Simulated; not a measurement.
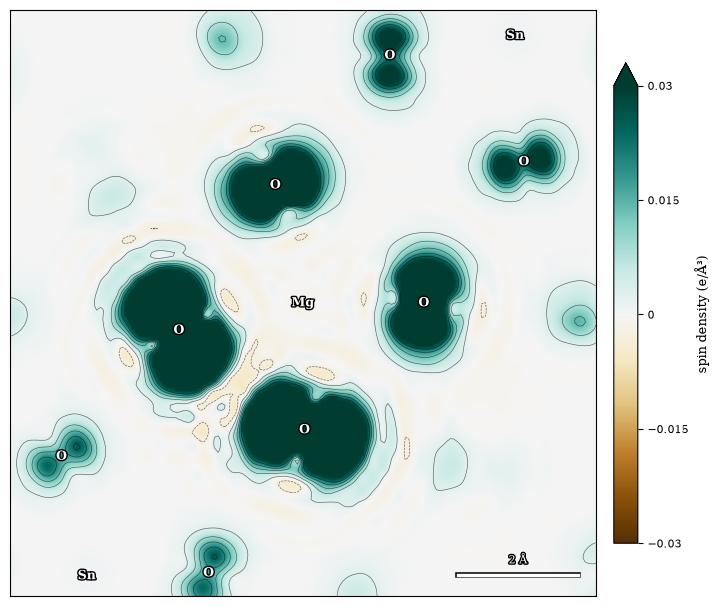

The picture shows: Mg on a tin site in SnO2 (48-site supercell, relaxed). Spin density (up less down): a map on a plane through the defect site (centre) and two of its neighbours; periodic copies of the defect may show near the edges.

Host space group Pbcn; k mesh 2×2×2, Gaussian smearing of 0.05 eV; spin-polarised. The host cell comes from a database of computed structures, not from a measurement. Periodic copies of the defect are only 9.1 Å apart, so its states may overlap. The defect started at one place with small seeded moments; other sites and spin states weren't tried.

Theory: DFT PBE, scalar-relativistic, plane waves, PAW.

Core electrons are frozen (PAW), so the fields are smoothed inside the atomic spheres.

How large is the moment, and where does it sit?

The supercell carries 2.0 μB.
- The unpaired spin is localised: about 70 % of it stands above the even share that like atoms far from the site hold, and about 70 % lies on the seven atoms within 2.2 Å of the site, out of 48. The largest shares are on two O atoms 2.1 Å from the site (35 % together) and four O atoms 2.0 Å from the site (35 % together).
- Shares are sums over atomic cells sized by the Bader volumes.
- Semilocal functionals spread out holes in oxides and halides, where they can trap themselves on one or two anions.

Run times: 2.1 min (neutral defect) and 5.8 s (perfect supercell), on 4 threads of Intel(R) Xeon(R) 6975P-C (Granite Rapids), with other jobs on the host.
